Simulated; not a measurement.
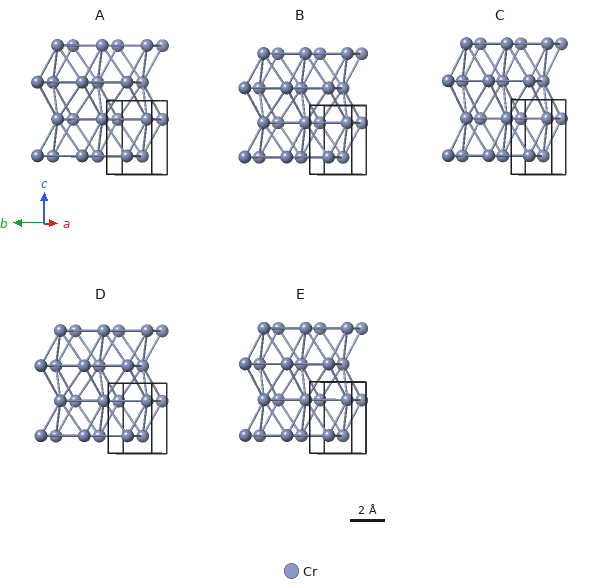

5 geometries from one relaxation of a crystal of Cr (set up in P6_3/mmc) (coarse preliminary run), in shuffled order. A ball-and-stick model of the cell of the calculation, repeated 2 × 3 × 2 with one cell outlined, seen from a free direction.

Level of theory: DFT r2SCAN, scalar-relativistic, plane waves, PAW. Set-up: plane-wave cutoff 500 eV; k-point mesh 12 × 12 × 4; occupations gaussian; smearing width 0.1 eV; collinear spin; cell and atoms relaxed; force threshold 0.05 eV/Å; at most 80 steps.

Q: Order the frames from highest to lowest energy.

A: A, D, B, E, C. They are steps 0, 1, 2, 4, 9, at +186 meV per atom, +79.9 meV per atom, +66.1 meV per atom, +47.4 meV per atom relative to the last. Over 7 accepted moves (9 points after the start) the energy falls by 186 meV per atom. All forces vanish by symmetry, so only the cell relaxes. The pressure goes from −16.15 to −0.07 GPa. The line search rejected the trial step at point 6 of the run, counted from 0. At 1 point the geometry stayed and the basis and grid were re-selected for the new cell (energy shift of 0.6 meV per atom at most each time). The atoms keep their places relative to the cell (all moves are under 0.005 Å). Cell: a = b 2.714 → 2.457 Å (−9.5 %), c 4.410 → 4.470 Å (+1.4 %). Volume −16.9 %. Among the contacts that change: Cr–Cr 2.714 → 2.457 Å, Cr–Cr 2.705 → 2.647 Å. The space group stays P6_3/mmc (No. 194). The program noted that the starting moments weren't kept.

Run time: the r2SCAN cell relaxation behind this (2 atoms in its input) took 2.6 min on one thread of Arm Neoverse V1, with a peak memory of 0.42 GiB. Command: `dft run input.yaml --threads 1 --pin off --max-ram 2560MiB --backend cpu --events-out ev --progress --plain --runs-dir out`. The host was shared, so the time is rough. The program was a development build.
